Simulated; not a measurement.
Consider Zr₁₂Si₁₀C (cell with a defect).

The calculation's input:

```
crystal:
  lattice:
    - [5.6573052767, 4.9807332473, 0.0]
    - [-5.6573052767, 4.9807332473, 0.0]
    - [0.0, 0.0, 7.5401891881]
  atoms:
    - { symbol: Zr, position: [0.6451334616, 0.6451334616, 0.375] }
    - { symbol: Zr, position: [0.6451334616, 0.6451334616, 0.875] }
    - { symbol: Zr, position: [0.3118001282, 0.9784667949, 0.375] }
    - { symbol: Zr, position: [0.3118001282, 0.9784667949, 0.875] }
    - { symbol: Zr, position: [0.9784667949, 0.3118001282, 0.375] }
    - { symbol: Zr, position: [0.9784667949, 0.3118001282, 0.875] }
    - { symbol: Zr, position: [0.3548665384, 0.3548665384, 0.125] }
    - { symbol: Zr, position: [0.3548665384, 0.3548665384, 0.625] }
    - { symbol: Zr, position: [0.0215332051, 0.6881998718, 0.125] }
    - { symbol: Zr, position: [0.0215332051, 0.6881998718, 0.625] }
    - { symbol: Zr, position: [0.6881998718, 0.0215332051, 0.125] }
    - { symbol: Zr, position: [0.6881998718, 0.0215332051, 0.625] }
    - { symbol: C, position: [0.9214062148, 0.9214062148, 0.375] }
    - { symbol: Si, position: [0.9214062148, 0.9214062148, 0.875] }
    - { symbol: Si, position: [0.5880728814, 0.2547395481, 0.375] }
    - { symbol: Si, position: [0.5880728814, 0.2547395481, 0.875] }
    - { symbol: Si, position: [0.2547395481, 0.5880728814, 0.375] }
    - { symbol: Si, position: [0.2547395481, 0.5880728814, 0.875] }
    - { symbol: Si, position: [0.0785937852, 0.0785937852, 0.625] }
    - { symbol: Si, position: [0.7452604519, 0.4119271186, 0.125] }
    - { symbol: Si, position: [0.7452604519, 0.4119271186, 0.625] }
    - { symbol: Si, position: [0.4119271186, 0.7452604519, 0.125] }
    - { symbol: Si, position: [0.4119271186, 0.7452604519, 0.625] }
basis:
  ecutwfc: 420
  xc_grid: 2
kpoints:
  mp_grid: { grid: [3, 3, 3], shift: [0.0, 0.0, 0.0] }
hamiltonian:
  xc: pbe
scf:
  occupations: { method: gaussian, width: 0.1 }
output:
  forces: true
  stress: false
  eigenvalues: true
  write_density: true
  write_potential: true
  elf: true
  volumetric_format: npy
relax:
  adjacent_minimum: "off"
  f_tol: 0.02
  max_steps: 60
```

Launched as:

```sh
dft run input.yaml --threads 4 --pin off --max-ram 10240MiB --backend cpu --events-out ev --progress --plain --runs-dir out
```

The fields are those of the run's last geometry, not of the input's.

Method: DFT PBE, scalar-relativistic, plane waves, PAW.

Question: What will maps of the valence pseudo-density and electron localisation function show?

Answer: Zr–C (2.34 Å): the density is about 0.44 e/Å³ at the midpoint; the ELF peaks at about 0.75 in the valence shell of C, 0.7 Å from its nucleus, and is about 0.20 at the midpoint; no shared electron pair shows on this line.
Si–Si (2.42 Å): the density is about 0.44 e/Å³ at the midpoint; the ELF peaks at about 0.70 between the atoms.

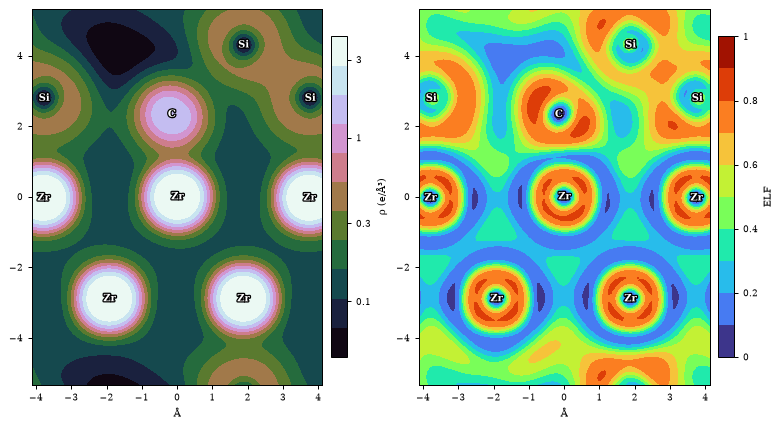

Computed valence pseudo-density and electron localisation function on the (11̄0) plane of the calculation cell, in this order. 

Core electrons are frozen (PAW), and the valence fields are smoothed inside the atomic spheres.

The PBE relaxation behind this (23 atoms in its input) took 98 s of wall time on 4 threads of Intel Xeon 6975P-C (Granite Rapids), with a peak memory of 1.5 GiB. The host was shared with other jobs. The program was a development build.
